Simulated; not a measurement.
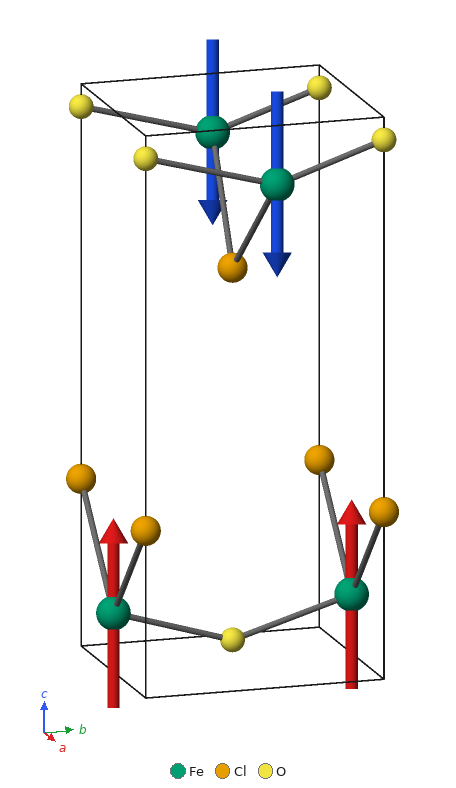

The crystal in a ball-and-stick representation, seen slightly off an axis. The frame is the simulation cell; atoms at its boundary are shown with their periodic copies. Arrows are the site magnetic moments above 0.25 μB (those induced on non-metal atoms are left out); longer means larger, and red and blue are up and down (without spin-orbit coupling the axis itself is arbitrary).

This is the state reached for FeClO. Level of theory: DFT PBE+U, scalar-relativistic, plane waves, PAW. Settings were plane waves up to 420 eV, k-grid 6×6×4, Gaussian smearing of 0.05 eV, U_eff = 4.00 eV on Fe d, collinear spins.

What order do the moments form, and how large are they?

Answer. Antiferromagnetic (within this cell). Site moments: 1 Fe +3.9 μB and 1 Fe −3.7 μB. The net spin moment of the whole cell is 0.0 μB.

Provenance: a structure as deposited in the Crystallography Open Database. The cell was then strained or its atoms displaced on purpose. The program was used for an electronic-structure calculation on it.

At this level of theory the run's own cell isn't at rest (force components up to 1.9 eV/Å), so its distances can differ from those at equilibrium, the more so the softer the solid, and its magnetic state may change on relaxation.

The PBE+U single point behind this (6 atoms in its input) needed 19 s on 4 threads of Arm Neoverse V1, with a peak memory of 0.74 GiB. The command was `dft run input.yaml --threads 4 --pin off --max-ram 7168MiB --backend cpu --events-out ev --progress --plain --runs-dir out`. The host was shared, so the time is rough. The program was a development build.
